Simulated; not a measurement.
**AlRh: 6 runs along one coordinate**

System: AlRh (P4/mmm, 2 atoms in the cell).
Method: DFT LDA, scalar-relativistic, plane waves, PAW, no spin polarisation.

The 6 runs differ only in the geometry, by a strain of the cell at fixed fractional positions. Against run 4, the strain is εyy = η. The structure derives from a Materials Project entry.

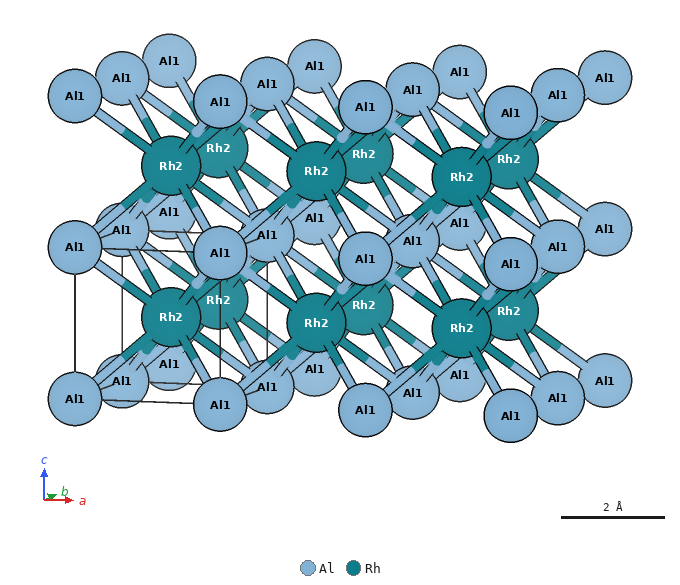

Figure 1. The structure of run 4 (ball-and-stick view of the cell of the calculation, repeated 3 × 2 × 2, seen slightly off an axis; atoms are numbered from 1 in the order of the input).

### Input of run 4
```yaml
crystal:
  lattice:
    - [2.97732247, 0.0, 0.0]
    - [0.0, 3.0070956947, 0.0]
    - [0.0, 0.0, 2.97732247]
  atoms:
    - { symbol: Al, position: [0.0, 0.0, 0.0] }
    - { symbol: Rh, position: [0.5, 0.5, 0.5] }
basis:
  ecutwfc: 420
kpoints:
  mp_grid: { grid: [16, 16, 16] }
hamiltonian:
  xc: lda
scf:
  occupations: { method: gaussian, width: 0.15 }
output:
  forces: true
  stress: true
  eigenvalues: true
```

Command:
```bash
dft run input.yaml --threads 1 --pin off --max-ram 1228MiB --backend cpu --events-out ev --progress --plain --runs-dir out
```

Run 3 differs from it as follows:
```diff
-    - [0.0, 3.0070956947, 0.0]
+    - [0.0, 2.9177760206, 0.0]
```

### Results, with one run withheld

| run | strain parameter η (%) | free energy per atom, from the lowest run given (meV) | pressure (GPa) |
| --- | --- | --- | --- |
| 1 | −4.9505 | 6.07 | 3.09 |
| 2 | −3.9604 | 0.00 | 0.54 |
| 3 | −2.9703 | ? | ? |
| 4 | 0.0000 | 8.11 | −7.98 |
| 5 | 1.9802 | 26.72 | −11.38 |
| 6 | 2.9703 | 38.62 | −12.91 |

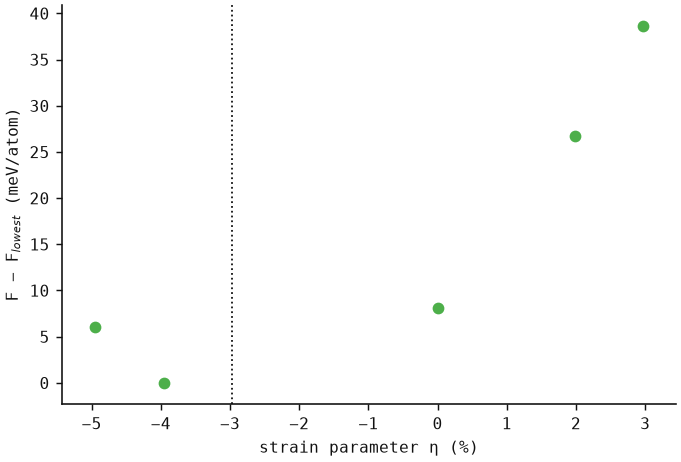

Figure 2. Free energy per atom of the runs given; the dotted line marks run 3.

Fit the runs given and predict run 3.

A cubic polynomial in the coordinate, fitted to the 5 runs given, misses them by at most 0.04 meV per atom. With x = η + 0.7921, it reads F = 2.9441 + 5.5157 x + 1.2683 x² − 0.05728 x³ (meV per atom). At run 3 it gives −2.46 meV per atom, and the run itself gives −2.51. The fit has its minimum at η = −2.7158 %.

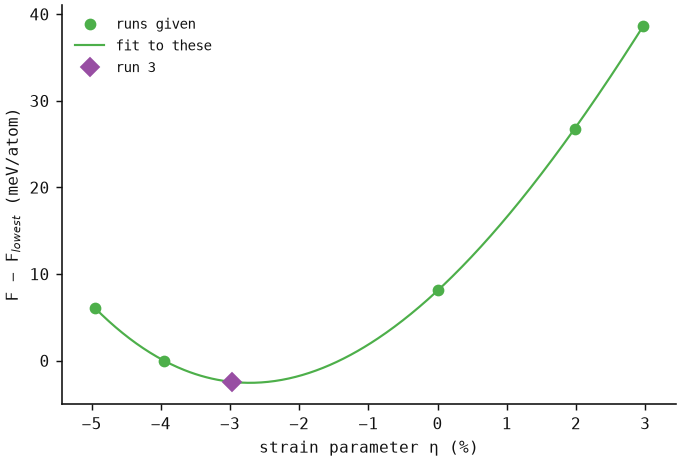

Figure 3. The fit and the withheld run.

### Output, shortened to warnings, some set-up lines, iterations and results (run 3)
```
Basis set: ecut = 420 eV, 485 PW (Γ)
Symmetry: 16 space group operations
k-points: 405 of 4096
Initial density: superposition of atomic densities (neutral atoms: chi_scale 0, normalization atom), corrected by the library's trained network
[...]
SCF iter   1: F=—  HF=-6793.751585 eV  |F-HF|=—  |Δ(HF+E_count)|=         —  Δρ=8.42e-3  dr2=1.43e-2  ethr=1.77e-3  ⟨swp⟩=4.6  Hψ=27130  notcnv=0
SCF iter   2: F=—  HF=-6793.749862 eV  |F-HF|=—  |Δ(HF+E_count)|=   1.72e-3  Δρ=4.62e-3  dr2=4.55e-3  ethr=7.16e-5  ⟨swp⟩=1.0  Hψ=8910  notcnv=0
SCF iter   3: F=—  HF=-6793.748867 eV  |F-HF|=—  |Δ(HF+E_count)|=   9.95e-4  Δρ=3.27e-4  dr2=2.30e-5  ethr=2.27e-5  ⟨swp⟩=2.4  Hψ=7612  notcnv=0
SCF iter   4: F=—  HF=-6793.748865 eV  |F-HF|=—  |Δ(HF+E_count)|=   2.07e-6  Δρ=8.28e-5  dr2=9.70e-7  ethr=1.15e-7  ⟨swp⟩=2.4  Hψ=8562  notcnv=0
SCF iter   5: F=-6793.748865 eV  HF=-6793.748865 eV  |F-HF|=7.25e-9  |Δ(HF+E_count)|=   7.74e-8  Δρ=1.21e-5  dr2=1.74e-8  ethr=4.85e-9  ⟨swp⟩=2.5  Hψ=9720  notcnv=0
SCF iter   6: F=-6793.748865 eV  HF=-6793.748865 eV  |F-HF|=3.20e-10  |Δ(HF+E_count)|=   1.82e-9  Δρ=2.54e-6  dr2=6.07e-10  ethr=8.71e-11  ⟨swp⟩=1.9  Hψ=20083  notcnv=0
SCF 1 converged in 6 iterations: F = -6793.748865 eV  dr2 = 6.07e-10
SCF converged after 6 iterations
Free energy (F): -6793.748865 eV
Harris-Foulkes:  -6793.748865 eV  (|F-HF|=3.20e-10)
Internal energy: -6793.742762 eV  (E = F + TS)
E sigma→0 (E₀):  -6793.745813 eV
Entropy (-TS):   -0.006102 eV (-3.051 meV/atom)
Fermi energy:    17.267859 eV
--- Per-component energies (eV) ---
  E_band       = -142.716547
  E_kinetic    = 604.328864
  E_local      = -2155.873279  (includes V_loc(G=0)·N_el)
  E_nonlocal   = 371.532638
  E_hartree    = 814.284513
  E_xc         = -262.984909
  E_vxc        = -311.413275  (∫ρ·V_xc dr)
  E_paw        = -3908.306351  (= ΣΔE_a)
  E_vpaw       = -279.860831  (= ΣTr[D̂ρ^β])
  E_aug_tail   = 0.000773  (compensation charges beyond the density's cutoff)
  E_ewald      = -2257.403210
  E_core_change = 0.678199  (= ΣΔE_core)
  E_smearing   = -0.006102  (= −TS)
  E_closure    = 0.000000  (closes the sum)
  Σ components = -6793.748865   (vs F -6793.748865, Δ=0.00e0)
--- Forces (eV/Å), atoms counted from 1 ---
  atom   1  Al    -0.00000000     0.00000000     0.00000000
  atom   2  Rh     0.00000000    -0.00000000     0.00000000
  max |Σ_I F_I| component: 4.97e-29 eV/Å
--- Stress (GPa, compression-positive) ---
       -3.247348      -0.000000       0.000000
       -0.000000       1.013651      -0.000000
        0.000000      -0.000000      -3.247348
  P = ⅓ Tr σ = -1.8270 GPa (-18.270 kbar)
```

Timing: 6 timed runs behind this (LDA single point; inputs of 2 atoms) took 15 to 22 s of wall time each (median 19 s), on one thread (processor not recorded). The program was a development build.
